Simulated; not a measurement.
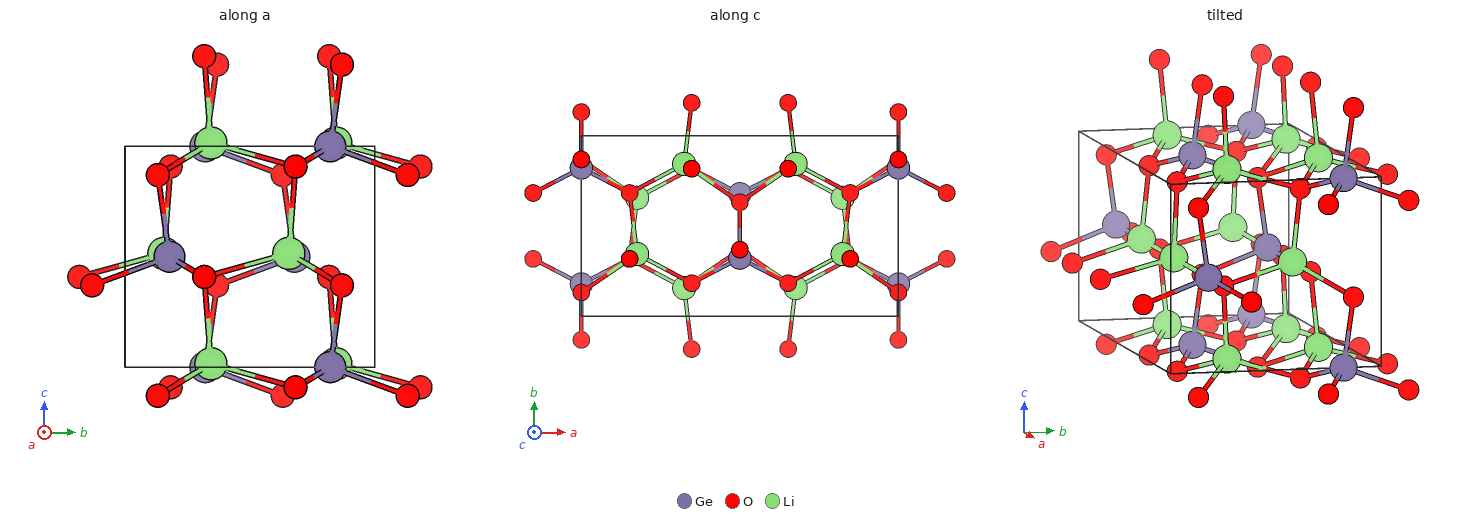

The crystal in a ball-and-stick representation, seen along the a axis, along the c axis and slightly off an axis. The frame is the conventional unit cell; atoms at its boundary are shown with their periodic copies. Some neighbours outside the box are added.

The box has a = 9.54 Å, b = 5.43 Å, c = 4.80 Å, α = 90.00°, β = 90.00°, γ = 90.00°.

The composition is Li₂GeO₃.

Q: What kind of lattice is this?

A: Base-centred orthorhombic.

Q: To which atoms is each Li bonded?

A: Each Li has four O in a distorted tetrahedral arrangement at about 1.9 to 2.2 Å.

Q: Give the coordination environment of Ge.

A: Each Ge has four O in a distorted tetrahedral arrangement at about 1.7 to 1.8 Å.

Q: What extended units do the bonds make?

A: With all bonds counted the structure is a three-dimensional framework. Leaving out the bonds to Li, what remains is GeO3 chains along [001].

Provenance: a structure as deposited in the Crystallography Open Database, scaled to 97.2 % of the listed volume; not relaxed. The program was used for an electronic-structure calculation on it.

At this level of theory the cell isn't at rest (compressed, at 6 GPa and force components up to 0.8 eV/Å), so its distances can differ from those at equilibrium, the more so the softer the solid.

Timing: the run behind this (12 atoms in its input) took 2.9 min (wall time) on one thread of Intel Xeon Platinum 8559C (Emerald Rapids). Launch command: `dft run input.yaml --threads 1 --pin off --max-ram 2560MiB --backend cpu --events-out ev --progress --plain --runs-dir out`. The host was shared, and the program was a development build.
